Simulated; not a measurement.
**SnO: 8 runs along one coordinate**

System: SnO (4 atoms in the cell).
Method: DFT PBEsol+D3(BJ), scalar-relativistic, plane waves, PAW, no spin polarisation.

The 8 runs differ only in the geometry, by a strain of the cell at fixed fractional positions. Against run 5, the strain is εyy = −0.02 η, εyz = η and εzz = −0.02 η. The structure derives from an entry of the Crystallography Open Database.

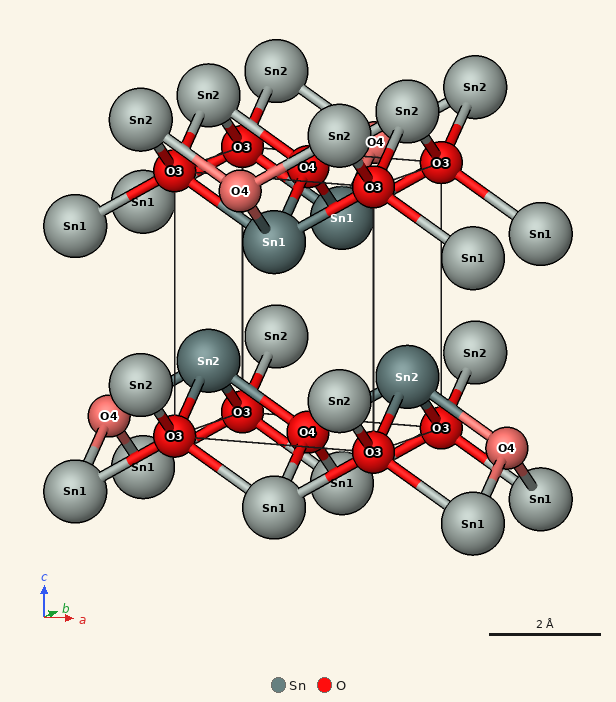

Figure 1. The structure of run 5 (ball-and-stick view of the cell of the calculation, set on other vectors, seen slightly off an axis; neighbours outside the cell are drawn fainter; atoms are numbered from 1 in the order of the input). An atom can appear more than once, as a periodic image.

### Input of run 5
```yaml
crystal:
  lattice:
    - [3.802, 0.0, 0.0]
    - [0.0, 3.802, 0.0712875]
    - [0.0, 0.090675, 4.836]
  atoms:
    - { symbol: Sn, position: [0.0, 0.5, 0.2385] }
    - { symbol: Sn, position: [0.5, 0.0, 0.7615] }
    - { symbol: O, position: [0.0, 0.0, 0.0] }
    - { symbol: O, position: [0.5, 0.5, 0.0] }
basis:
  ecutwfc: 420
kpoints:
  mp_grid: { grid: [12, 12, 10] }
hamiltonian:
  xc: pbesol
  dispersion: d3bj
scf:
  occupations: { method: gaussian, width: 0.15 }
output:
  forces: true
  stress: true
  eigenvalues: true
```

Command:
```bash
dft run input.yaml --threads 1 --pin off --max-ram 2560MiB --backend cpu --events-out ev --progress --plain --runs-dir out
```

Run 6 differs from it as follows:
```diff
-    - [0.0, 3.802, 0.0712875]
-    - [0.0, 0.090675, 4.836]
+    - [0.0, 3.802, 0.1188125]
+    - [0.0, 0.151125, 4.836]
```

### Results, with one run withheld

| run | strain parameter η (%) | free energy per atom, from the lowest run given (meV) | pressure (GPa) |
| --- | --- | --- | --- |
| 1 | −6.8774 | 28.04 | −0.91 |
| 2 | −4.3765 | 6.59 | −1.81 |
| 3 | −1.2504 | 0.00 | −2.09 |
| 4 | −0.6252 | 1.31 | −2.03 |
| 5 | 0.0000 | 3.52 | −1.94 |
| 6 | 1.2504 | ? | ? |
| 7 | 1.8757 | 15.47 | −1.43 |
| 8 | 2.5009 | 21.28 | −1.19 |

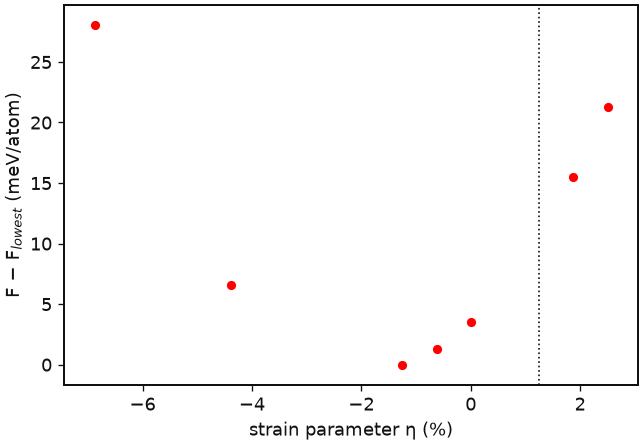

Figure 2. Free energy per atom of the runs given; the dotted line marks run 6.

Fit the runs given and predict run 6.

A cubic polynomial in the coordinate, fitted to the 7 runs given, misses them by at most 0.03 meV per atom. With x = η + 1.2504, it reads F = −0.032202 + 1.4353 x + 1.1346 x² − 0.0012311 x³ (meV per atom). At run 6 it gives 10.63 meV per atom, and the run itself gives 10.57. The fit has its minimum at η = −1.8823 %.

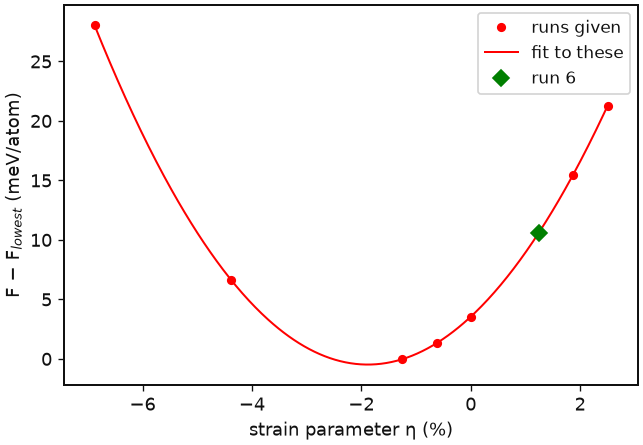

Figure 3. The fit and the withheld run.

### Output, shortened to warnings, some set-up lines, iterations and results (run 6)
```
Basis set: ecut = 420 eV, 1351 PW (Γ), exchange–correlation on 54×54×72 points (8 copies of the dense FFT grid, shifted against one another)
Symmetry: 4 space group operations
k-points: 434 of 1440
Initial density: superposition of atomic densities (neutral atoms: chi_scale 0, normalization atom), corrected by the library's trained network
[...]
SCF iter   1: F=—  HF=-13022.263732 eV  |F-HF|=—  |Δ(HF+E_count)|=         —  Δρ=1.35e-2  dr2=1.05e-1  ethr=1.77e-3  ⟨swp⟩=5.6  Hψ=46011  notcnv=0
SCF iter   2: F=—  HF=-13022.238913 eV  |F-HF|=—  |Δ(HF+E_count)|=   2.48e-2  Δρ=2.29e-3  dr2=2.55e-3  ethr=2.62e-4  ⟨swp⟩=2.0  Hψ=18067  notcnv=0
SCF iter   3: F=—  HF=-13022.238665 eV  |F-HF|=—  |Δ(HF+E_count)|=   2.48e-4  Δρ=1.11e-3  dr2=8.34e-4  ethr=6.38e-6  ⟨swp⟩=2.6  Hψ=17883  notcnv=0
SCF iter   4: F=—  HF=-13022.238636 eV  |F-HF|=—  |Δ(HF+E_count)|=   2.98e-5  Δρ=2.82e-4  dr2=9.97e-5  ethr=2.08e-6  ⟨swp⟩=2.2  Hψ=18980  notcnv=0
SCF iter   5: F=—  HF=-13022.238648 eV  |F-HF|=—  |Δ(HF+E_count)|=   1.24e-5  Δρ=9.45e-5  dr2=9.89e-6  ethr=2.49e-7  ⟨swp⟩=2.8  Hψ=19137  notcnv=0
SCF iter   6: F=—  HF=-13022.238653 eV  |F-HF|=—  |Δ(HF+E_count)|=   4.48e-6  Δρ=2.72e-5  dr2=5.84e-7  ethr=2.47e-8  ⟨swp⟩=2.1  Hψ=13570  notcnv=0
SCF iter   7: F=-13022.238653 eV  HF=-13022.238653 eV  |F-HF|=1.10e-9  |Δ(HF+E_count)|=   4.11e-7  Δρ=6.21e-6  dr2=3.13e-8  ethr=2.50e-10  ⟨swp⟩=6.5  Hψ=48142  notcnv=0
SCF 1 converged in 7 iterations: F = -13022.238653 eV  dr2 = 3.13e-8
SCF converged after 7 iterations
Free energy (F): -13022.238653 eV
Harris-Foulkes:  -13022.238653 eV  (|F-HF|=1.10e-9)
Internal energy: -13022.237138 eV  (E = F + TS)
E sigma→0 (E₀):  -13022.237895 eV
Entropy (-TS):   -0.001515 eV (-0.379 meV/atom)
Fermi energy:    9.988553 eV
--- Per-component energies (eV) ---
  E_band       = -187.381995
  E_kinetic    = 723.908364
  E_local      = -2663.647737  (includes V_loc(G=0)·N_el)
  E_nonlocal   = 36.370024
  E_hartree    = 1438.911501
  E_xc         = -904.389014
  E_vxc        = -380.993588  (∫ρ·V_xc dr)
  E_paw        = -8435.107808  (= ΣΔE_a)
  E_vpaw       = -780.842416  (= ΣTr[D̂ρ^β])
  E_aug_tail   = 0.004830  (compensation charges beyond the density's cutoff)
  E_ewald      = -3218.062550
  E_disp       = -0.865004  (pairwise vdW)
  E_core_change = 0.640255  (= ΣΔE_core)
  E_smearing   = -0.001515  (= −TS)
  E_closure    = -0.000000  (closes the sum)
  Σ components = -13022.238653   (vs F -13022.238653, Δ=0.00e0)
--- Forces (eV/Å), atoms counted from 1 ---
  atom   1  Sn     0.00000000    -0.36403367     0.13363296
  atom   2  Sn     0.00000000     0.36403367    -0.13363296
  atom   3  O      0.00000000     0.22759887    -0.04899950
  atom   4  O      0.00000000    -0.22759887     0.04899950
  max |Σ_I F_I| component: 6.94e-18 eV/Å
--- Stress (GPa, compression-positive) ---
       -1.790809       0.000000       0.000000
        0.000000      -1.156333      -3.299449
        0.000000      -3.299441      -1.965707
  P = ⅓ Tr σ = -1.6376 GPa (-16.376 kbar)
```

Time and hardware: 8 timed runs behind this (PBEsol+D3(BJ) single point; inputs of 4 atoms) needed 17 to 18 s of wall time each (median 17 s), on one thread of Intel Xeon 6975P-C (Granite Rapids). The hosts were shared with other jobs. The program was a development build.
